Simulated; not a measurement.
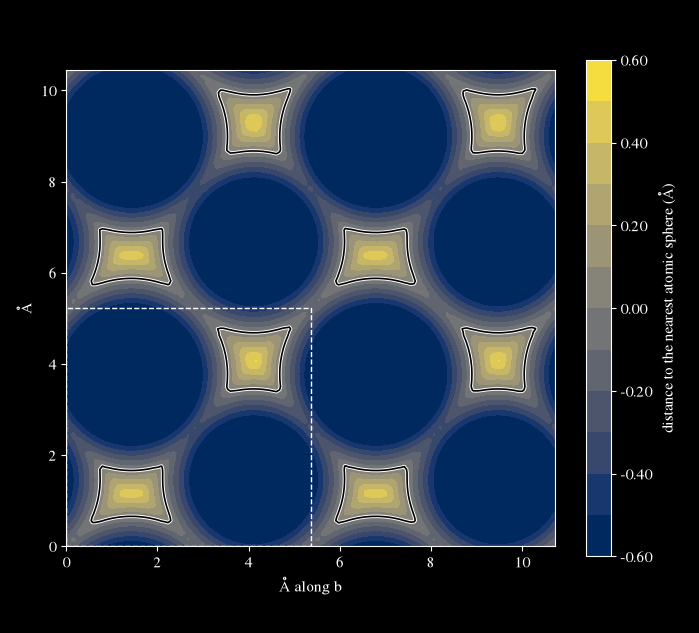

Map of the distance to the nearest atomic sphere in Rb2PtC2 (P-3m1, No. 164), computed on the section x = 0.532 (parallel to b and c; the dashed line is one cell). The black line marks the spheres' surfaces; positive values are empty space; unlabelled circles belong to atoms above or below the section.

The atoms' radii are covalent radii (Cordero): Rb 2.20 Å, Pt 1.36 Å, C 0.76 Å.

The cell is taken from the end point of a relaxation with DFT PBE+D3(BJ), scalar-relativistic, plane waves, PAW.

```xyz
5
Lattice="5.3632 0.0000 0.0000 -2.6816 4.6447 0.0000 0.0000 0.0000 5.2215" Properties=species:S:1:pos:R:3 pbc="T T T"
Rb    0.0000    3.0964    1.4542
Rb    2.6816    1.5482    3.7672
Pt    0.0000    0.0000    0.0000
C     0.0000    0.0000    1.9747
C     0.0000    0.0000    3.2468
```

> Where is the largest hole in this section, and how large is it?

At 0.532, 0.766, 0.779 (fractional), where the distance reaches 0.57 Å; it is enclosed by 4 Rb. It is the largest hole of the crystal.

> How much of the crystal lies outside the spheres?

About 23 % of the cell's volume, and 12 % of this section's area.

> What can pass through?

The largest sphere that fits anywhere has a diameter of 1.14 Å; the largest that can travel through the crystal, about 0.7 Å.

Run time: the PBE+D3(BJ) cell relaxation behind this (5 atoms in its input) needed 38 s on one thread of Arm Neoverse V2. Launch command: `dft run input.yaml --threads 1 --pin off --max-ram 2560MiB --backend cpu --events-out ev --progress --plain --runs-dir out`. The host was shared, so the time is rough. The program was a development build.
